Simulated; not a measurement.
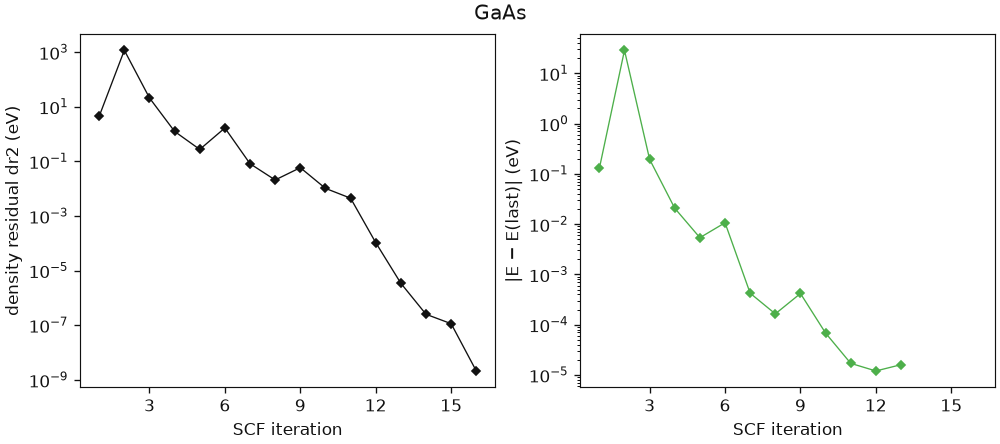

The plot shows the SCF iterations of a calculation: density residual dr2, distance of the Harris–Foulkes energy from its last value. Energy differences below 3 × 10⁻⁶ eV aren't drawn. The starting density is a sum of atomic densities corrected by a trained network.

GaAs (slab, 8 atoms in the cell), run with an electronic-structure code.

```
crystal:
  lattice:
    - [4.0010046537, 0.0, 0.0]
    - [-2.0005023269, 3.4649716708, 0.0]
    - [0.0, 0.0, 25.6171215152]
  atoms:
    - { symbol: As, position: [0.0, 0.0, 0.2927729408] }
    - { symbol: Ga, position: [0.3333333333, 0.6666666667, 0.3246540268] }
    - { symbol: As, position: [0.3333333333, 0.6666666667, 0.4202972849] }
    - { symbol: Ga, position: [0.6666666667, 0.3333333333, 0.4521783709] }
    - { symbol: As, position: [0.6666666667, 0.3333333333, 0.5478216291] }
    - { symbol: Ga, position: [0.0, 0.0, 0.5797027151] }
    - { symbol: As, position: [0.0, 0.0, 0.6753459732] }
    - { symbol: Ga, position: [0.3333333333, 0.6666666667, 0.7072270592] }
basis:
  ecutwfc: 420
kpoints:
  mp_grid: { grid: [9, 9, 1] }
hamiltonian:
  xc: pbesol
scf:
  occupations: { method: fixed }
  max_iter: 100
output:
  forces: true
  eigenvalues: true
  stress: true
efield:
  axis: 3
  dipole_correction: true
  ramp_width: 0.04
```

Launched with:
```bash
dft run input.yaml --threads 1 --pin off --max-ram 2560MiB --backend cpu --events-out ev --progress --plain --runs-dir out
```

Did the calculation converge?

Answer. It converged, after 16 iterations. The residual falls unevenly and jumps up by a factor of two or more 3 times on the way down, most sharply at step 2 (by a factor of about 300).

Is anything amiss with this input?

Answer. The input holds an odd setting (fixed occupations whatever the gap). The SCF closed, but its energy differs from that of a run with usual settings by more than 1 meV per atom.

Cost: one of the runs behind this, the PBEsol single point (8 atoms in its input), took 43 s on one thread of AMD EPYC 7R43 (Zen 3), with a peak memory of 0.67 GiB. The host was shared, so the time is rough. The program was a development build.
